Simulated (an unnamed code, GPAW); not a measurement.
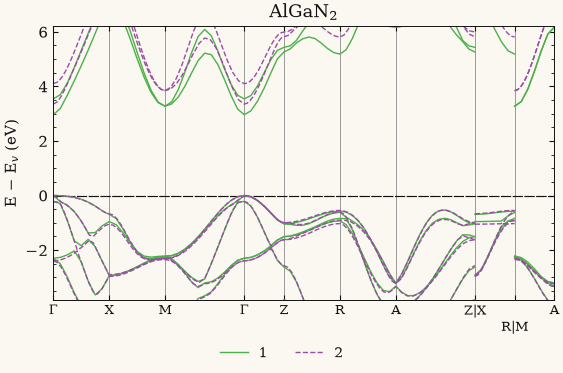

Band structures of AlGaN2, space group P-4m2, 4 atoms in the cell (a = 3.141 Å, c = 4.424 Å (tetragonal axes)), by two methods on the same cell. Each is counted from its own valence-band top.

> Which curve is which? The methods: r2SCAN (unnamed code), LDA (GPAW).

1 is LDA (GPAW); 2 is r2SCAN (unnamed code). LDA (GPAW) gives a gap of 2.96 eV along the path and r2SCAN (unnamed code) gives a gap of 3.35 eV along the path.

Settings. LDA (GPAW): the program's PAW data sets (release 1.2.1) made for this functional, no spin polarisation, no spin-orbit coupling, 7×7×5 k mesh, 800 eV cutoff, Fermi-Dirac smearing of 0.05 eV (GPAW). r2SCAN (unnamed code): unnamed-code PAW, no spin polarisation, no spin-orbit coupling, 9×9×6 k mesh, 500 eV cutoff, Fermi-Dirac smearing of 0.05 eV (unnamed code).

The two runs differ in program as well. LDA, GGA and most meta-GGA functionals understate gaps. The cell comes from a database of computed structures, and whether it is the stable form of this composition wasn't checked. r2SCAN (unnamed code): the PAW data sets were made with another functional. LDA (GPAW): the potentials hold the d shell of Ga in the core, which widens gaps.

Wall times with 4 atoms in the input: r2SCAN band structure in the unnamed code, 16 s on 2 threads of Arm Neoverse V1. The times give a sense of scale. The hosts were shared, so the times are rough. The unnamed code was a development build.
